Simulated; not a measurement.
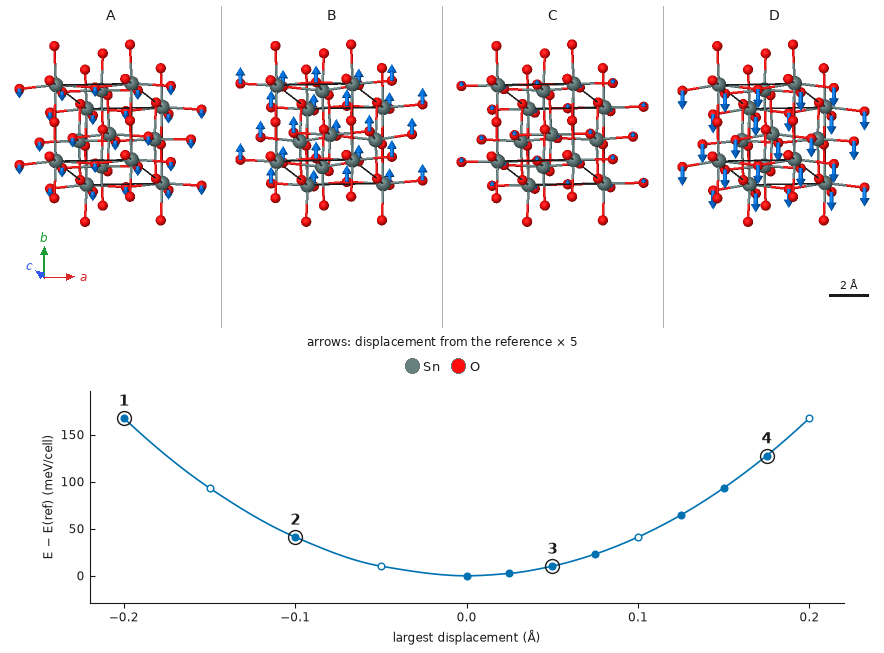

Energy scan for solid SnO2 (I4_1/amd), in which a normal mode at the zone centre (one arbitrary combination within a set of 2 degenerate modes) is frozen in with the cell fixed, the amplitude being the largest displacement of an atom. The frames are shuffled; the numbered points of the plot belong to them. Hollow markers are points alike by symmetry, not computed again. Style: ball-and-stick. Shown: the conventional cell (2 times the calculation's cell), along the c axis, with a slight tilt. Blue arrows: displacements from the reference. Lengths and directions refer to the drawn axes.

All numbers below come from an electronic-structure code, DFT LDA, scalar-relativistic, plane waves, PAW. Settings: plane-wave cutoff 420 eV; k-point mesh 10 × 10 × 10; occupations gaussian; smearing width 0.05 eV; no spin polarisation. Energies (free energies at the smearing named) are counted from the relaxed crystal.

Question: Which frame belongs to which numbered point?

Answer: Point 1 is frame D (the amplitude −0.20 Å, 167.6 meV/cell); 2 is frame A (the amplitude −0.10 Å, 41.2 meV/cell); 3 is frame C (the amplitude 0.05 Å, 10.2 meV/cell); 4 is frame B (the amplitude 0.175 Å, 127.6 meV/cell). The harmonic wavenumber of the mode is 247 cm⁻¹, a stable vibration. The lowest computed point lies at the amplitude 0.00 Å (0.0 meV/cell). The well is symmetric. At the highest point the shortest interatomic distance is 2.01 Å, against 2.04 Å in the reference.

Wall times, where recorded: LDA single point (9 runs, 6 atoms), 11 to 47 s each on 1 to 2 threads; LDA phonon run, 2.7 min on 2 threads. They ran on Intel Xeon Platinum 8375C (Ice Lake) or virtual AMD Turin (Zen 5). Launch command of the longest: `dft run input.yaml --threads 2 --pin off --max-ram 5120MiB --backend cpu --events-out ev --progress --plain --runs-dir out`. This isn't a like-for-like benchmark. The hosts were shared with other jobs. The program was a development build.
